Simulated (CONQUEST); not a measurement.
## A series of single points on ZrC

System: ZrC (Fm-3m, 4 atoms in the cell).
Method: Kohn-Sham DFT of a periodic cell, PBEsol, PseudoDojo NC PBEsol, no spin polarisation (CONQUEST 1.3).

The 7 runs differ only in the geometry, by an even scaling of the cell at fixed fractional positions. The structure derives from an entry of the Crystallography Open Database.

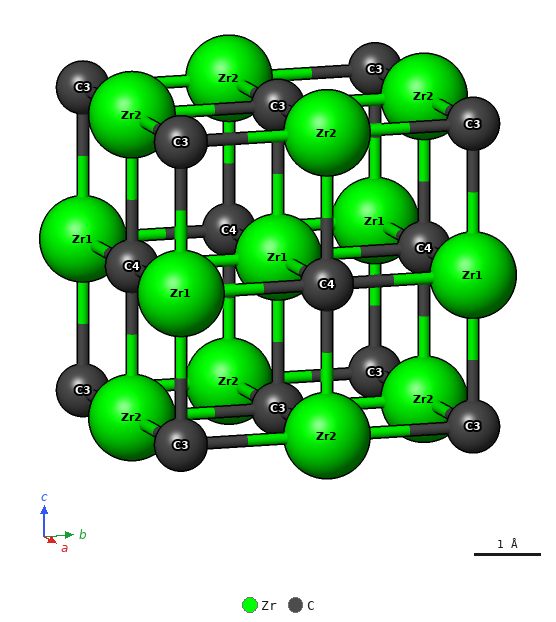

Figure 1. The structure of run 4 (ball-and-stick view of the cell 2 times as large as that of the calculation, set on its symmetry axes, seen slightly off an axis; atoms are numbered from 1 in the order of the input). An atom can appear more than once, as a periodic image.

**Input of run 4**
```
IO.Title ZrC
IO.Coordinates coords.dat
IO.FractionalAtomicCoords T
IO.Iprint 2
IO.Iprint_init 1
General.NumberOfSpecies 2
General.PseudopotentialType hamann
AtomMove.TypeOfRun static
AtomMove.FullStress T
Grid.PointsAlongX 32
Grid.PointsAlongY 32
Grid.PointsAlongZ 48
DM.SolutionMethod diagon
Diag.MPMesh T
Diag.GammaCentred T
Diag.MPMeshX 8
Diag.MPMeshY 8
Diag.MPMeshZ 6
Diag.kT 0.00183747
minE.SCTolerance 1e-6
SC.MaxIters 100
IO.AtomChargeOutput T
%block ChemicalSpeciesLabel
1 91.220 Zr
2 12.010 C
%endblock
```

Command:
```bash
OMP_NUM_THREADS=1 Conquest
```

Lattice vectors (Å) and fractional positions of run 4:
```
   3.344615    0.000000    0.000000
   0.000000    3.344615    0.000000
   0.000000    0.000000    4.730000
Zr  0.000000  0.000000  0.500000
Zr  0.500000  0.500000  0.000000
C   0.000000  0.000000  0.000000
C   0.500000  0.500000  0.500000
```

Run 5 has the same physical settings and fractional positions; its lattice vectors (Å) are:
```
   3.366765    0.000000    0.000000
   0.000000    3.366765    0.000000
   0.000000    0.000000    4.761325
```

**Results, with one run withheld**

```tsv
run	volume per atom (Å³)	free energy per atom, from the lowest run given (meV)	pressure (GPa)
1	12.434	8.40	7.92
2	12.699	0.00	2.20
3	12.963	0.58	−2.49
4	13.228	8.50	−7.10
5	13.493	?	?
6	13.757	44.44	−14.22
7	14.022	70.45	−17.60
```

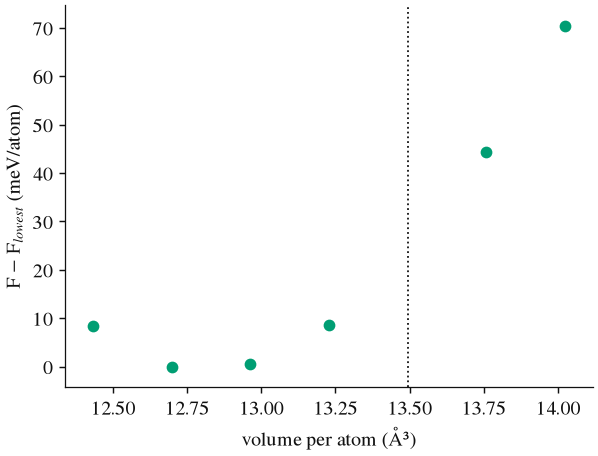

Figure 2. Free energy per atom of the runs given; the dotted line marks run 5.

Estimate the energy of run 5 from the others.

A cubic polynomial in V^(−2/3) (the Birch–Murnaghan form), fitted to the 6 runs given, misses them by at most 0.12 meV per atom. With x = V^(−2/3) − 0.17936 Å⁻², it reads F = 6.0207 − 4176.4 x + 6.3299e+05 x² + 2.3248e+06 x³ (meV per atom). At run 5 it gives 23.56 meV per atom, and the run itself gives 23.57. The slope of the fit gives a pressure −dF/dV of −10.92 GPa there, and the run prints −11.06 GPa. The two needn't agree exactly: the fit is approximate, and the printed stress carries an error of its own. The fit has its minimum at 12.816 Å³ per atom, where V d²F/dV² gives 243 GPa: the bulk modulus at this level, since symmetry fixes the shape and the positions.

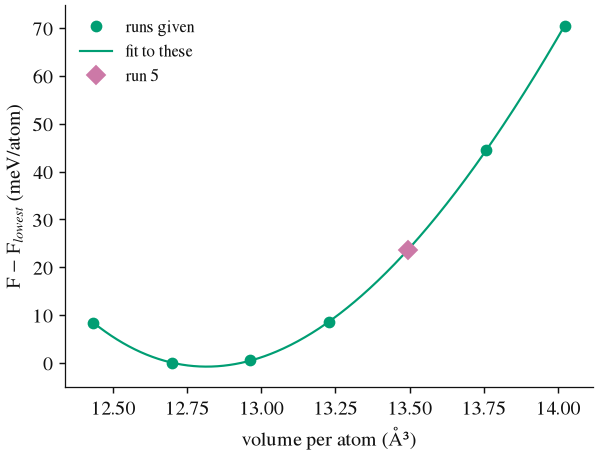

Figure 3. The fit and the withheld run.

**Some lines of the output (run 5)**
```
[...]
          DFT Total Energy                 :      -113.305293955218630 Ha
          Free Energy (E-TS)               :      -113.306078853490064 Ha
          DFT Total Energy                 :      -113.305601448750139 Ha
          Free Energy (E-TS)               :      -113.305918721478321 Ha
          DFT Total Energy                 :      -113.305708463063894 Ha
          Free Energy (E-TS)               :      -113.305891535207664 Ha
          DFT Total Energy                 :      -113.305720958502008 Ha
          Free Energy (E-TS)               :      -113.305891325598679 Ha
          DFT Total Energy                 :      -113.305720895099768 Ha
          Free Energy (E-TS)               :      -113.305890930025356 Ha
          DFT Total Energy                 :      -113.305720504959282 Ha
      | Free Energy as E-TS      =      -113.305890930025356 Ha
      |* DFT total energy        =      -113.305720504959282 Ha
    force: Average pressure:    -11.05676036 GPa
```

Notes: With a small basis of atomic orbitals these values can differ much from converged plane-wave results.

Time and hardware: 7 timed runs behind this (PBEsol equation of state) needed 2.3 to 3.1 min of wall time each (median 2.9 min), on one thread of Intel Xeon Platinum 8488C (Sapphire Rapids). The hosts were shared, so the times are rough.
